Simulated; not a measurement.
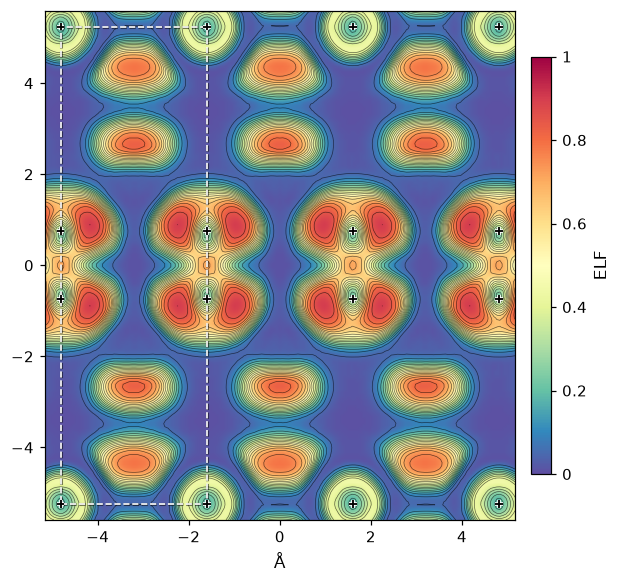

The ELF on a plane through atoms (crosses mark nuclei in the plane).

Method: DFT r2SCAN, scalar-relativistic, plane waves, PAW.

Candidates:
A. Al2Cu, a = 5.73 Å, b = 5.73 Å, c = 5.73 Å, α = 90.00°, β = 90.00°, γ = 90.00°. Space group Fm-3m; a cell that goes back to a database of computed crystals (as listed there, or changed since), not necessarily the ambient phase; computed without spin polarisation.
B. MgO2, a = 3.21 Å, b = 3.21 Å, c = 10.48 Å, α = 90.00°, β = 90.00°, γ = 120.00°. Space group R-3m; a cell that goes back to a database of computed crystals (as listed there, or changed since), not necessarily the ambient phase; computed pressure about −5 GPa in this cell.
C. CaF2, a = 5.44 Å, b = 5.44 Å, c = 5.44 Å, α = 90.00°, β = 90.00°, γ = 90.00°. Space group Fm-3m.

Question: Which candidate gave the map?

Answer: Candidate B: MgO2 on the (010) plane of the conventional cell, which holds Mg and O. O–O (1.49 Å): the ELF peaks at about 0.70 between the atoms.

Wall times: r2SCAN single point (2 runs, 3 to 6 atoms), 2.5 to 7.4 s each on 1 to 2 threads of Intel Xeon 6975P-C (Granite Rapids); r2SCAN cell relaxation (3 atoms), 88 s on one thread of Arm Neoverse V2. Each time covers all that its run computed. The hosts were shared with other jobs. The program was a development build.
